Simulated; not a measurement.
Fe₃Si

```
Fe Si
1.0
     5.60173    0.00000    0.00000
     0.00000    5.60173    0.00000
     0.00000    0.00000    5.60173
Fe Si
12 4
Direct
  0.75000 0.25000 0.25000
  0.25000 0.75000 0.25000
  0.25000 0.25000 0.75000
  0.75000 0.75000 0.75000
  0.25000 0.25000 0.25000
  0.75000 0.75000 0.25000
  0.75000 0.25000 0.75000
  0.25000 0.75000 0.75000
  0.50000 0.00000 0.00000
  0.00000 0.50000 0.00000
  0.00000 0.00000 0.50000
  0.50000 0.50000 0.50000
  0.00000 0.00000 0.00000
  0.50000 0.50000 0.00000
  0.50000 0.00000 0.50000
  0.00000 0.50000 0.50000
```

Space group Fm-3m; a cell that goes back to a database of computed crystals (as listed there, or changed since), not necessarily the ambient phase; spin-polarised.

The calculation used DFT PBE, scalar-relativistic, plane waves, PAW.

In a PAW calculation such maps are meaningful between the atoms, not at the nuclei.

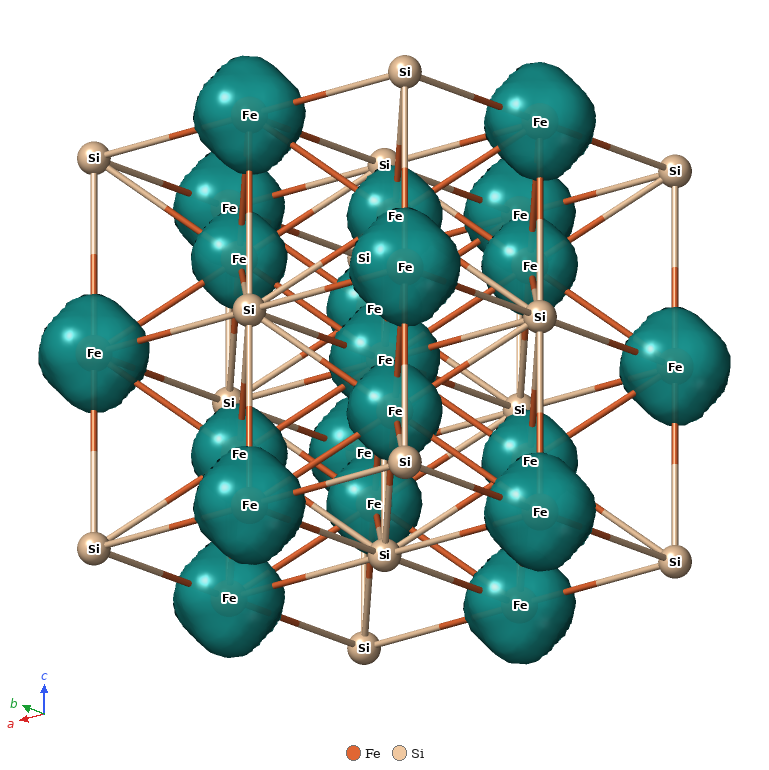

Figure 1. Isosurface of the spin density (up minus down) at +0.3 e/Å³ (teal), seen at an oblique angle. Sticks mark near contacts.

Which atoms carry the moments, and with what signs?

Answer. The largest spin moments sit on Fe: +2.5 μB (×4) and +1.3 μB (×8) in one cell of 16 atoms, with smaller moments on Si (up to −0.06 μB): parallel moments (a ferromagnetic arrangement) in this solution. The cell of the calculation (4 atoms) carries 5.0 μB of net spin moment.

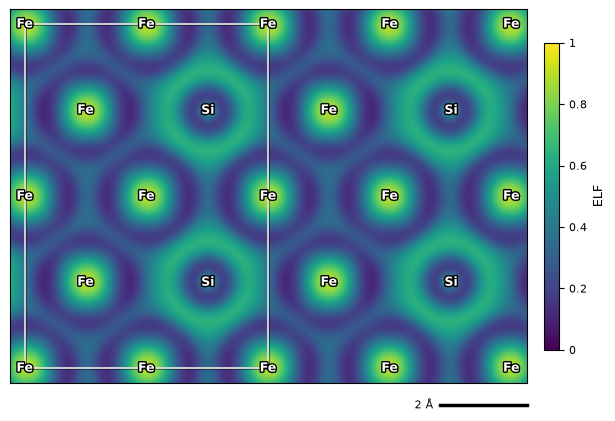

Figure 2. Electron localisation function on the (011) plane of the conventional cell.

Read the bonding off the picture.

Answer. Atoms in the plane: Fe and Si.
Fe–Fe (2.43 Å): the ELF is about 0.30 at the midpoint; no localised pair shows between them.
Fe–Si (2.43 Å): the ELF peaks at about 0.65 in the valence shell of Si, 0.9 Å from its nucleus, and is about 0.40 at the midpoint.
Fe–Si (2.80 Å): the ELF peaks at about 0.60 in the valence shell of Si, 0.9 Å from its nucleus, and is about 0.40 at the midpoint.
The features right at Fe lie inside the PAW spheres, where the map follows smoothed inner orbitals and isn't to be read closely.

Does the calculation make it a metal, or give it a gap?

Answer. It is metallic or semimetallic at this level of theory: no gap opens.

Timing: a run of the PBE cell relaxation behind this (4 atoms in its input) took 50 s on one thread of Intel Xeon 6975P-C (Granite Rapids), with a peak memory of 0.63 GiB. Command: `dft run input.yaml --threads 1 --pin off --max-ram 2560MiB --backend cpu --events-out ev --progress --plain --runs-dir out`. The host was shared, so the time is rough. The program was a development build.
